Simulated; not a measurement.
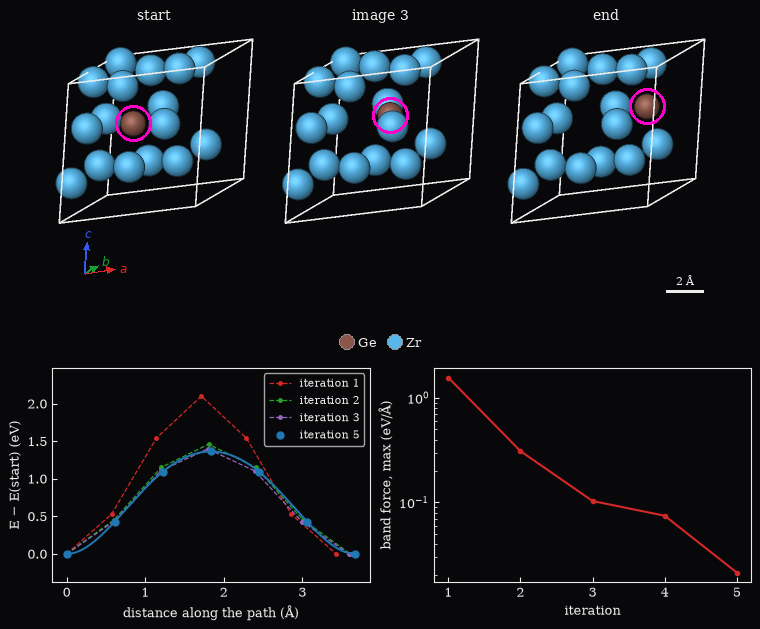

NEB run on a defect cell of composition Zr16Ge (17 atoms in the cell). Images are numbered from 0 (start) to 6 (end). The plot follows the band through its iterations. The picture is a spheres-only view of the simulation cell (origin moved), seen slightly off an axis. The moving atom is ringed, with any periodic copies.

Theory: DFT PBE, scalar-relativistic, plane waves, PAW. Settings: plane-wave cutoff 420 eV; k-point mesh 3 × 3 × 3; Gaussian smearing 0.1 eV; 5 movable images; climbing image.

How did the profile develop, and is the result final?

The run is converged, with reservations. The band converged in 5 iterations. The largest component of the band force went from 1.6 to 0.021 eV/Å. The climbing image converged on the top of the path. Its curvatures weren't checked. The first iteration put the highest image at 2.10 eV. The two ends have the same energy, and the highest point, image 3, lies 1.36 eV above the start.

Limits of the set-up: the periodic images lie only 7.6 Å apart, so the values are limited by the cell's size.

Cost: 16 min on 4 threads of Arm Neoverse V2, with other jobs on the host, peak memory 3.5 GiB.
